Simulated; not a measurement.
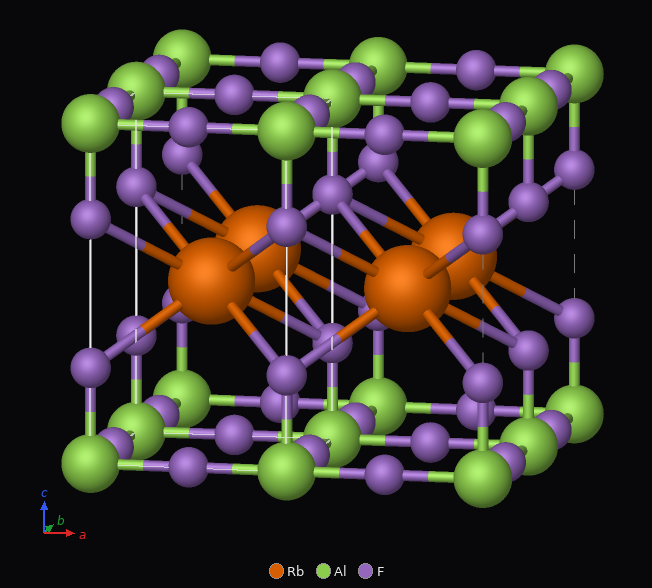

Drawn in the ball-and-stick manner and seen slightly off an axis. The picture spans 2×2×1 cells, one conventional unit cell being drawn with solid lines. Cell: a = 3.658 Å, b = 3.658 Å, c = 6.265 Å, α = 90.00°, β = 90.00°, γ = 90.00°.

The formula is RbAlF₄. The structure has P4/mmm (No. 123) symmetry and a primitive tetragonal lattice. With Z = 1, the cell contains 1 Rb, 1 Al, 4 F. Counting contacts within bonding distance, the coordination numbers are Rb 8, Al 6 and F 2 to 5 (mean 3.5).

It goes back to a structure as deposited in the Crystallography Open Database. Earlier steps of the study may have refined or changed the cell and positions. A calculation with the program used it as input.

Timing: the PBE0 single point behind this (6 atoms in its input) took 22 s (wall time) on one NVIDIA H100 GPU, with 2 threads of AMD EPYC 7R13 (Zen 3). The host was shared, so the time is rough. The program was a development build.
